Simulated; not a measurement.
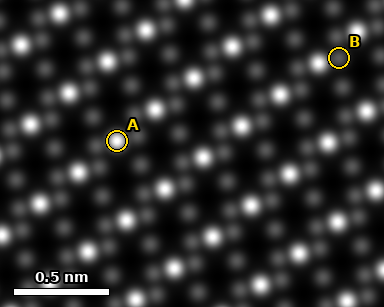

HAADF-like image of CrF3 (R-3c, No. 167) along [100]. Simulation: incoherent imaging, intensity Z^1.7 per atom, probe width 0.67 Å, thin sample. The probe carries 15 % of its weight in a tail 2.5 times as wide. The display is stretched by a gamma of 0.65; percentages refer to the linear signal. Atomic positions: a calculation's starting geometry.

```xyz
24
Lattice="4.8593 0.0000 0.0000 -2.4297 4.2083 0.0000 0.0000 0.0000 13.2329" Properties=species:S:1:pos:R:3 pbc="T T T"
Cr    0.0000    2.8055    2.2055
Cr    0.0000    0.0000    0.0000
F     0.6502    1.4028    1.1027
F     0.8897    4.0700    1.1027
F    -1.5399    2.9438    1.1027
F     1.7795    0.0000    3.3082
F    -0.8897    1.5411    3.3082
F     1.5399    2.6672    3.3082
Cr    0.0000    0.0000    6.6165
Cr    2.4297    1.4028    4.4110
F     3.0798    2.8055    5.5137
F     0.8897    1.2644    5.5137
F     3.3194    0.1383    5.5137
F    -0.6502    1.4028    7.7192
F     1.5399    2.9438    7.7192
F    -0.8897    4.0700    7.7192
Cr    2.4297    1.4028   11.0274
Cr    0.0000    2.8055    8.8219
F     3.0798    0.0000    9.9247
F    -1.5399    2.6672    9.9247
F     0.8897    1.5411    9.9247
F     1.7795    2.8055   12.1302
F     1.5399    0.1383   12.1302
F     3.9696    1.2644   12.1302
```

> Assign the marked columns.

A: Cr (1 Cr per 4.86 Å along the beam; the brightest kind). B: F (1 F per 4.86 Å along the beam; about 20 % of the brightest peak). Brightness is counted from the darkest point of the image.

The run behind this (8 atoms in its input) took 13 s of wall time on 2 threads (processor not recorded). The program was a development build.
